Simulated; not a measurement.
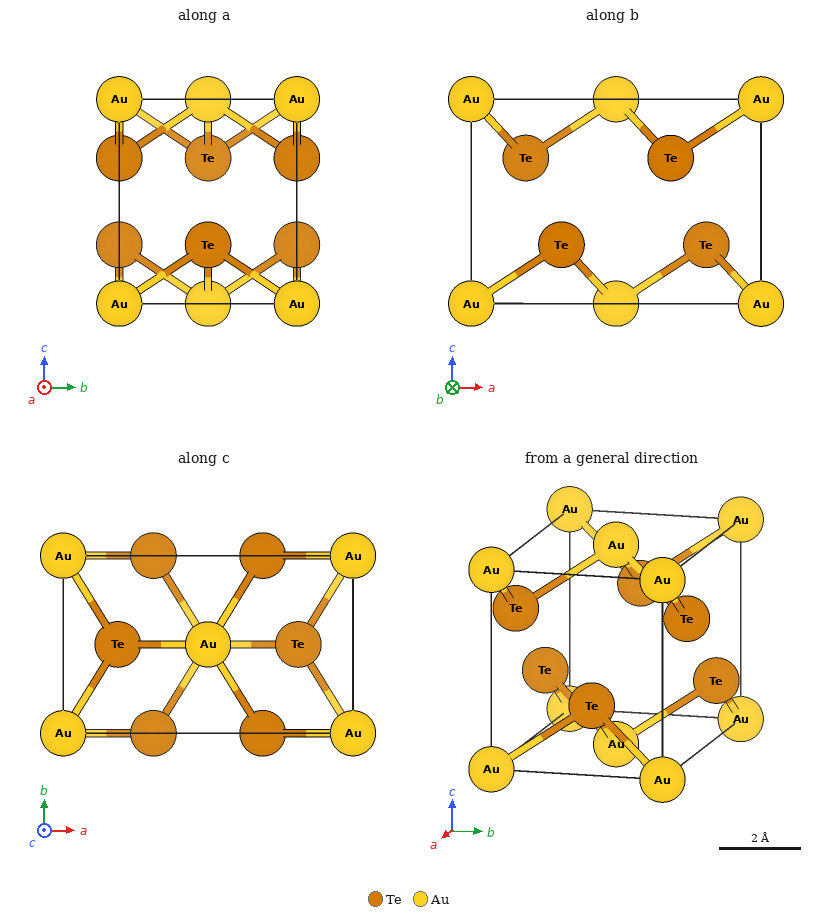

View along the a axis, along the b axis, along the c axis and from a general direction, drawn as a ball-and-stick model. The outline marks the conventional unit cell.

Give the chemical formula.

Te2Au. The cell holds 4 Te, 2 Au, counting shared atoms by their share.

Which of the Bravais lattices applies?

Base-centred monoclinic.

What space-group symmetry does the structure have?

C2/m (No. 12), with Te on 4i and Au on 2a.

How is Te coordinated?

Each Te has three Au in a trigonal pyramidal arrangement at about 2.7 to 3.0 Å.

In how many dimensions do the bonds extend?

The bonds build Te2Au layers parallel to (001).

It goes back to a structure as deposited in the Crystallography Open Database. Earlier steps of the study may have refined or changed the cell and positions. It was run through an electronic-structure code as a DFT input.

Cost: the PBE+D3(BJ) single point behind this (3 atoms in its input) took 3.3 s of wall time on 2 threads of Arm Neoverse V1, with a peak memory of 0.4 GiB. The host was shared, so the time is rough. The program was a development build.
